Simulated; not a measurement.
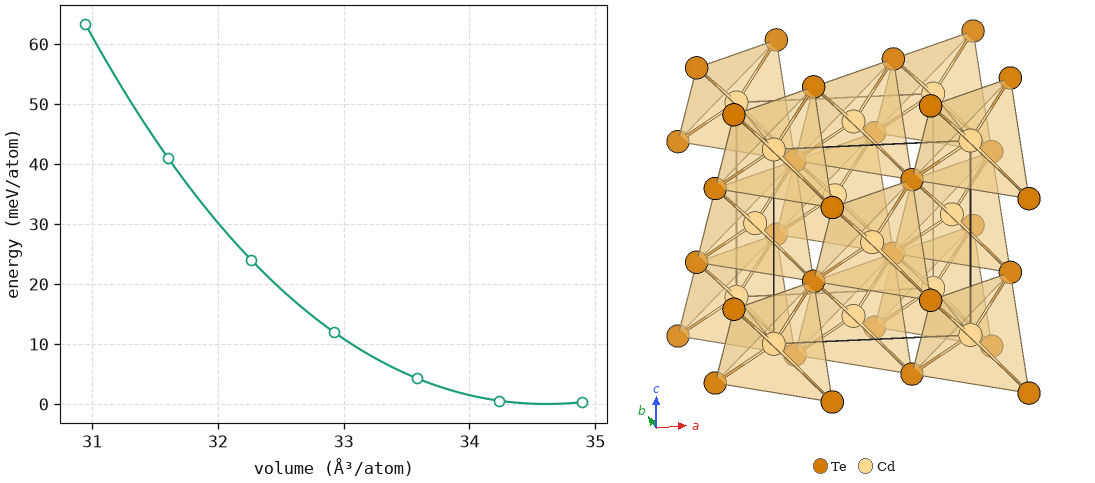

The picture above shows the energy against volume for CdTe, space group F-43m (No. 216). The conventional cell is drawn beside the plot.

The given structure:
```xyz
2
Lattice="0.0000 3.2050 3.2050 3.2050 0.0000 3.2050 3.2050 3.2050 0.0000" Properties=species:S:1:pos:R:3 pbc="T T T"
Te    4.8075    4.8075    4.8075
Cd    0.0000    0.0000    0.0000
```

Calculation: plane-wave DFT, no spin polarisation; energies at scaled volumes of the given cell, shape and fractions fixed, counted from the fit's minimum, third-order Birch-Murnaghan fit. Level: r2SCAN with D3(BJ).

- k mesh: 7×7×7
- occupations: Fermi–Dirac
- smearing width: 0.05 eV
- potentials: built-in PAW
- wave cutoff: 500 eV
- density cutoff: 2000 eV

This calculation gives: equilibrium volume 34.61 Å³/atom and bulk modulus 42.5 GPa.

Now the level changes from r2SCAN with D3(BJ) to PBE with D3(BJ). The second calculation uses wave cutoff 420.0 eV. How do these quantities change?

The equilibrium volume hardly changes (34.61 and 34.60 Å³/atom) and the bulk modulus falls from 42.5 to 39.9 GPa (−6.1 %).

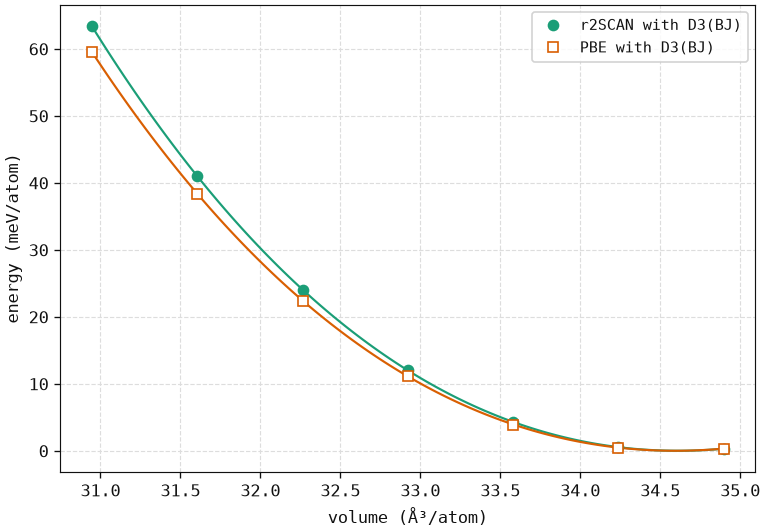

The two results together.

V0 and the bulk modulus come from third-order Birch–Murnaghan fits.

Wall time of the runs with 2 atoms in the input: PBE+D3(BJ) single point (7 runs), 1.5 to 2.1 s each; r2SCAN+D3(BJ) single point (7 runs), 3.9 to 5.1 s each; PBE+D3(BJ) equation of state, 12 s; r2SCAN+D3(BJ) equation of state, 29 s. They ran on 2 threads of Arm Neoverse V1. The times give a sense of scale, and aren't a controlled comparison. The hosts were shared, and the program was a development build.
